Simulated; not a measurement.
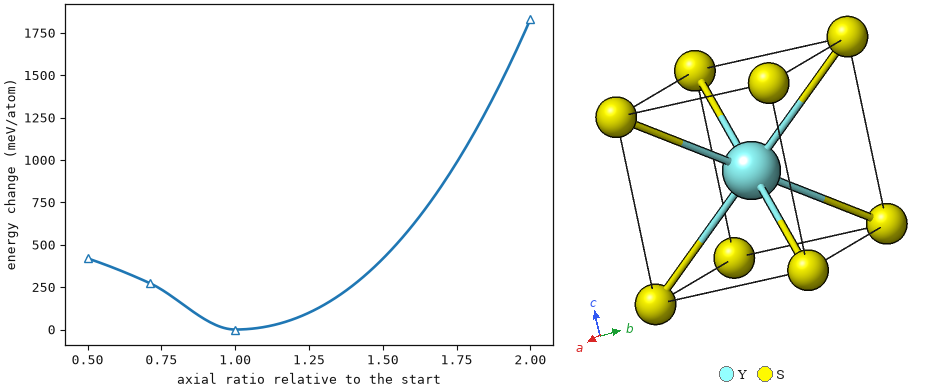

The figure shows the energy change against relative axial ratio for YS, space group Fm-3m (No. 225). The cell is drawn beside the plot.

Structure:
```
CELL_PARAMETERS angstrom
0.00000 2.74365 2.74365
2.74365 0.00000 2.74365
2.74365 2.74365 0.00000
ATOMIC_POSITIONS crystal
Y 0.50000 0.50000 0.50000
S 0.00000 0.00000 0.00000
```

How it was computed, with an electronic-structure code: deformation of a crystal at fixed volume, lengths along the axis scaled against those across it, fractional coordinates fixed, by plane-wave density functional theory with PAW datasets, free energies less that of the undisturbed cell, pressure positive in compression; scalar-relativistic. Level: r2SCAN, no spin polarisation.

```
       setting                                             value
   wave cutoff                                            500 eV
        k mesh                                          16×16×16
   occupations                                          Gaussian
smearing width                                           0.15 eV
       k shift                            (0, 0, 0) (mesh steps)
         start                                          as given
          path                                          trigonal
axis direction  (0.5774, 0.5774, 0.5774) (Cartesian unit vector)
```

From this curve and the settings, what does the calculation give for the pressure at the same points?

The pressure rises from −3.942 GPa at relative axial ratio 0.50 to 3.990 GPa at 2.00, and changes sign near 0.7.

| axial ratio relative to the start | pressure (GPa) |
| --- | --- |
| 0.50 | −3.942 |
| 0.71 | 0.285 |
| 1.00 | 2.197 |
| 2.00 | 3.990 |

Keep in mind: no spin polarisation, a magnetic state may lie lower; reference crystal is not relaxed.

Cost: 4 of the runs behind this (r2SCAN single point; inputs of 2 atoms) took 9.8 to 34 s of wall time each, on one thread of Arm Neoverse V1. Launch command: `dft run input.yaml --threads 1 --pin off --max-ram 2560MiB --backend cpu --events-out ev --progress --plain --runs-dir out`. The hosts were shared with other jobs. The program was a development build.
